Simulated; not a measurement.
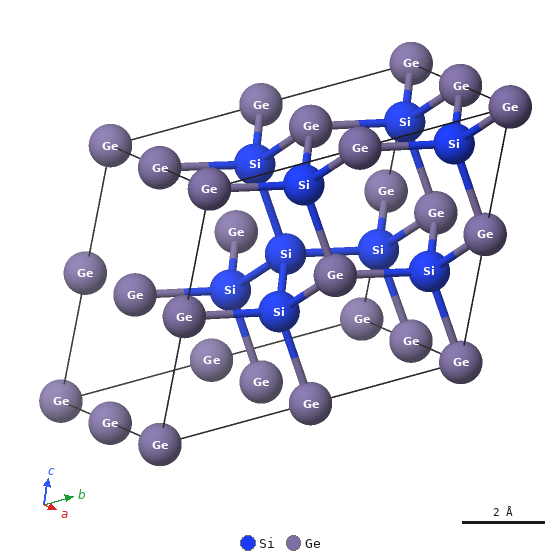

This ball-and-stick model is shown slightly off an axis. Lines trace the edges of the supercell. The host is SiGe, in a cell of 16 sites, and the cell is neutral.

Name the defect and give its surroundings.

Silicon on a germanium site (an antisite). It is bonded to four Si in a tetrahedral arrangement at about 2.4 Å.

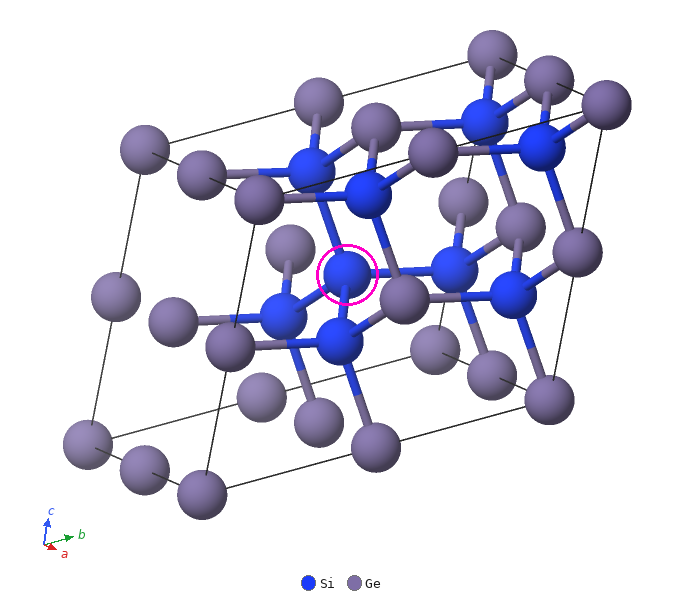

The same cell with a ring at the defect's site.

The atoms were relaxed in the host's cell with the program, DFT PBE, scalar-relativistic, plane waves, PAW.

The PBE relaxation behind this (16 atoms in its input) took 3.3 s of wall time on 4 threads of Arm Neoverse V1, with a peak memory of 0.47 GiB. The machine was shared with other jobs. The program was a development build.
